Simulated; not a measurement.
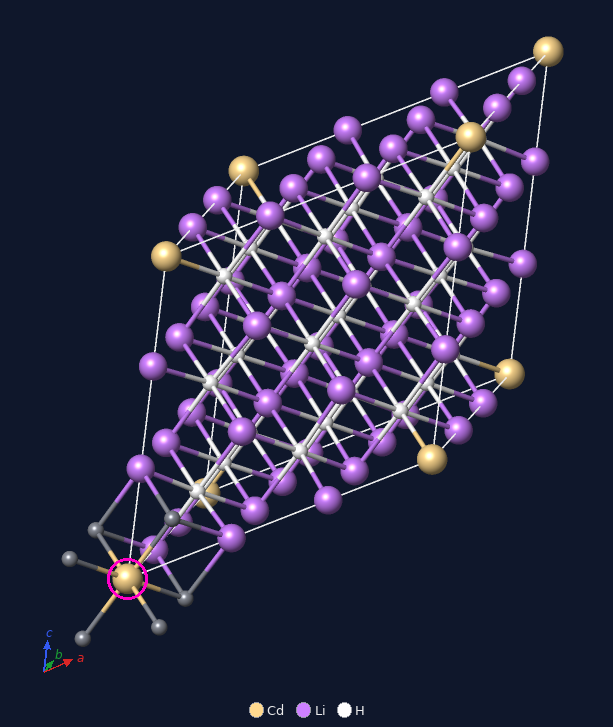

Ball-and-stick representation of a periodic structure, projected slightly off an axis. The lines enclose the simulation cell; boundary atoms appear with their images. The neighbours of the ringed atom that lie outside the box are added in fainter colours.

The composition is Li$_{26}$CdH$_{27}$.

> What does the coordination shell of Li look like?

Each Li has six H in an octahedral arrangement.

> What is the environment of the ringed atom?

It is the only cadmium atom in the cell, bonded to six H in an octahedral arrangement.

> What is the topology of the bonding, in broad terms?

The bonds build a three-dimensional framework.

The model was built from a structure listed in the Materials Project, repeated into a supercell with a point defect put in. The atoms were relaxed in a fixed cell with the program, DFT, PBE, plane-wave PAW, scalar-relativistic.

Cost: the run behind this (54 atoms in its input) took 59 s on one thread of Intel Xeon Platinum 8259CL (Skylake/Cascade Lake). The host was shared, and the program was a development build.
